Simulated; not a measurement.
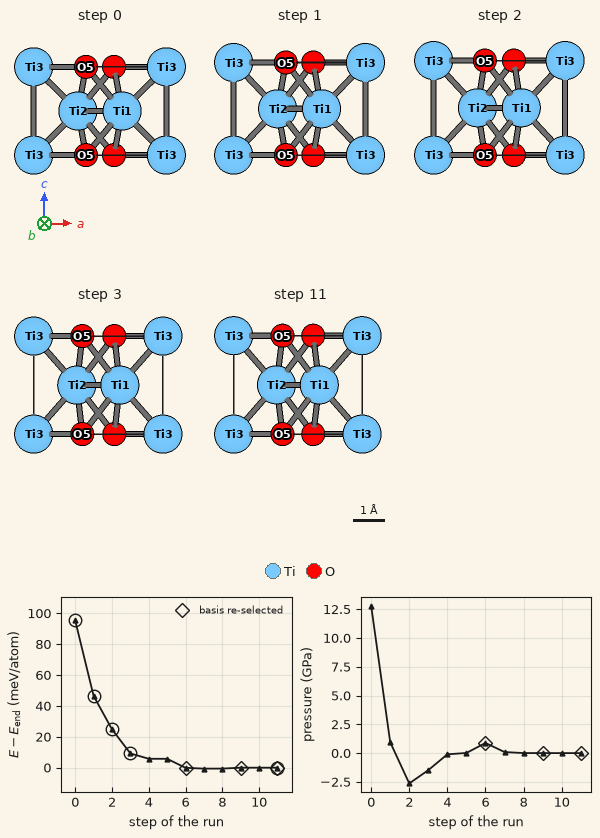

Frames of a relaxation of a crystal of TiO (set up in P-62m), marked on the history of the run. The picture is a ball-and-stick view of the cell of the calculation, seen along the b axis.

Case: relaxed kmesh: [1, 1, 1] Gamma-centred.

These are results of DFT PBEsol, scalar-relativistic, plane waves, PAW, not measurements. Set-up: plane-wave cutoff 420 eV; k-point mesh 1 × 1 × 1; occupations gaussian; smearing width 0.1 eV; no spin polarisation; cell and atoms relaxed; force threshold 0.01 eV/Å; at most 60 steps.

Question: What happens along the run?

Answer: The largest moves relative to the cell, 0.067 Å, are those of O atoms. Ti stays in place. The volume changes by +4.5 %, with a = b 4.989 → 4.829 Å (−3.2 %), c 2.873 → 3.204 Å (+11.5 %). Near-neighbour distances that change, for instance: Ti–Ti 2.873 → 3.204 Å, O–Ti 1.968 → 1.838 Å, O–Ti 2.101 → 2.201 Å, Ti–Ti 2.880 → 2.788 Å. Among the angles between lasting bonds that change: Ti–O–Ti 86.5° → 78.6°, Ti–O–Ti 86.3° → 93.4°. The space group stays P-62m (No. 189). Over 8 accepted moves (11 points after the start) the energy falls by 95.4 meV per atom. The largest force component goes from 0.53 to 0.00088 eV/Å. The pressure goes from 12.82 to 0.01 GPa. At 3 points the geometry stayed and the basis and grid were re-selected for the new cell (energy shift of 5.8 meV per atom at most each time). Cost: 8.1 s on 1 thread of Arm Neoverse V1, on a shared host, peak memory 0.29 GiB. Energy changes below include the shifts from bases selected anew. From step 0 to 1: volume +3.5 %, energy −48.8 meV per atom. From step 1 to 2: O atoms move most (0.03 Å), volume +1.6 %, energy −21.7 meV per atom. From step 2 to 3: O atoms move most (0.06 Å), volume +0.3 %, energy −15.6 meV per atom. From step 3 to 11: O atoms move most (0.02 Å), volume −0.9 %, energy −9.3 meV per atom.

```
step  E − E(0), meV/atom  largest force component, eV/Å  pressure, GPa  volume, Å³/atom                      note
   0                0.00                         0.5287          12.82           10.323                          
   1              -48.84                         1.1044           0.95           10.684                          
   2              -70.51                         0.8588          -2.63           10.851                          
   3              -86.13                         0.4548          -1.47           10.881                          
   4              -89.61                         0.0090          -0.10           10.737                          
   5              -89.63                         0.0023           0.02           10.729                          
   6              -95.45                         0.0033           0.89           10.729  same geometry, new basis
   7              -95.99                         0.0076           0.10           10.777                          
   8              -95.97                         0.0002           0.01           10.783                          
   9              -95.39                         0.0019           0.01           10.783  same geometry, new basis
  10              -95.39                         0.0009           0.01           10.784                          
  11              -95.39                         0.0009           0.01           10.784  same geometry, new basis
```
